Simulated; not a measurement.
System: VO₂, space group C2/m (No. 12).

Starting cell:
```xyz
3
Lattice="2.4794 -1.5243 0.0414 2.4794 1.5243 0.0414 -1.4535 0.0000 4.4163" Properties=species:S:1:pos:R:3 pbc="T T T"
V     0.0000    0.0000    0.0000
O     3.3330    0.0000    1.0050
O     0.1724    0.0000    3.4942
```

How it was computed, with an electronic-structure code: third-order Birch-Murnaghan fit to density functional energies at scaled volumes of the given relaxed cell, shape and atoms relaxed at each volume (as far as symmetry leaves them free); energies count from the fitted minimum; plane waves with PAW datasets, Γ-centred k mesh. Level: PBE with D3(BJ), collinear spin. Hubbard U_eff: V d 3.25 eV. The state reached is ferromagnetic.

- wave cutoff: 420 eV
- k mesh: 10×10×6
- occupations: Gaussian
- smearing width: 0.02 eV

Describe the result: the energy above the minimum and pressure against volume. The volume takes the values 10.182, 10.517, 10.853, 11.189, 11.524, 11.860, 12.308 Å³/atom.

A third-order Birch–Murnaghan fit gives V0 = 11.18 Å³/atom, B0 = 41.2 GPa. The energy above the minimum is 17.1 meV/atom at volume 10.182 Å³/atom and 9.2 meV/atom at 12.308 Å³/atom; the lowest computed point is at volume 11.189 Å³/atom (0.0 meV/atom). The pressure falls from 6.56 GPa at volume 10.182 Å³/atom to −2.06 GPa at 12.308 Å³/atom, and changes sign near 11.19 Å³/atom.

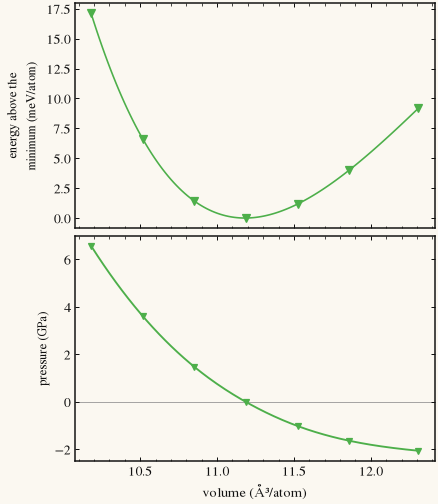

Limits of the calculation: another magnetic order may lie lower; pressure derivative unusual; state may not be the lowest.

Wall-clock times with 3 atoms in the input, where recorded: PBE+U+D3(BJ) cell relaxation, 76 s; PBE+U+D3(BJ) fixed-volume relaxation (6 runs), 2.3 to 2.8 min each. They ran on one thread of Arm Neoverse V1. Launch command: `dft run input.yaml --threads 1 --pin off --max-ram 2560MiB --backend cpu --events-out ev --progress --plain --runs-dir out`. Each time covers all that its run computed. The hosts were shared with other jobs. The program was a development build.
